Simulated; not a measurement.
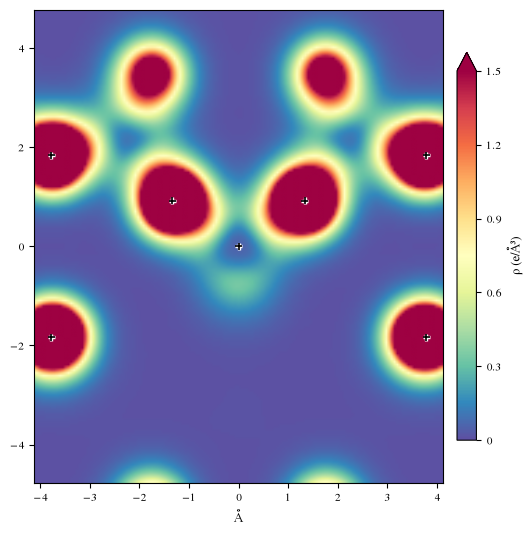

The valence charge density (pseudo) on a plane through atoms (crosses mark nuclei in the plane).

Computed with an electronic-structure code, DFT PBE, scalar-relativistic, plane waves, PAW.

Candidates:
A. SiO2, a = 7.57 Å, b = 7.57 Å, c = 8.84 Å, α = 90.00°, β = 90.00°, γ = 95.14°. Space group P6₂22; a cell that goes back to a database of computed crystals (as listed there, or changed since), not necessarily the ambient phase.
B. B14HN14 (cell with a defect), a = 6.65 Å, b = 6.65 Å, c = 8.34 Å, α = 90.00°, β = 90.00°, γ = 120.00°. Spin-polarised.
C. BN, a = 2.51 Å, b = 2.51 Å, c = 8.34 Å, α = 90.00°, β = 90.00°, γ = 120.00°. Space group P6₃/mmc; a cell that goes back to a database of computed crystals (as listed there, or changed since), not necessarily the ambient phase.

Question: Which candidate gave the map?

Answer: Candidate A: SiO2 on the (100) plane of the calculation cell, which holds Si and O. Si–O (1.62 Å): the density is about 1.2 e/Å³ at the midpoint.

Wall-clock times: PBE cell relaxation (4 atoms), 1.4 s on 4 threads of Arm Neoverse V1; PBE single point (36 atoms), 6.1 s on 4 threads of Arm Neoverse V1; PBE relaxation (29 atoms), 41 s on 4 threads of Arm Neoverse V2. This isn't a like-for-like benchmark. The hosts were shared, so the times are rough. The program was a development build.
